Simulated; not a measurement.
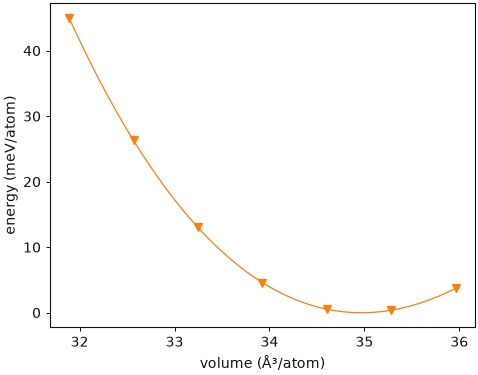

The picture above shows the energy against volume.

How it was computed, with an electronic-structure code: all-electron LAPW DFT, no spin polarisation; energies at scaled volumes of the given cell, shape and fractions fixed, counted from the fit's minimum, third-order Birch-Murnaghan fit. Level: PBE.

**For which of these solids was it computed?**
A. TaN, Fm-3m (No. 225)
B. Te, P3_121 (No. 152)
C. MoS₂, P-3m1 (No. 164)

B, Te: energy from 0.38 meV/atom to 45.00 meV/atom, V0 34.97 Å³/atom, B0 44.7 GPa. The others give: MoS₂, energy from 0.54 meV/atom to 40.22 meV/atom, V0 19.14 Å³/atom, B0 129 GPa; TaN, energy from 0.14 meV/atom to 40.15 meV/atom, V0 10.77 Å³/atom, B0 327 GPa.

For MoS₂, limits of the calculation: the atomic fractions, and in a volume scan the shape, are frozen while scaling, which makes layered, chain and framework solids too stiff.

For Te, limits of the calculation: the atomic fractions, and in a volume scan the shape, are frozen while scaling, which makes layered, chain and framework solids too stiff.

Time and hardware: 3 timed runs behind this (PBE equation of state; inputs of 2 to 3 atoms) took 66 s to 4.3 min of wall time each, on 1 to 2 threads of Intel Xeon 6975P-C (Granite Rapids) or Intel Xeon at 2.5 GHz (Skylake/Cascade Lake). The hosts were shared, and the program was a development build.
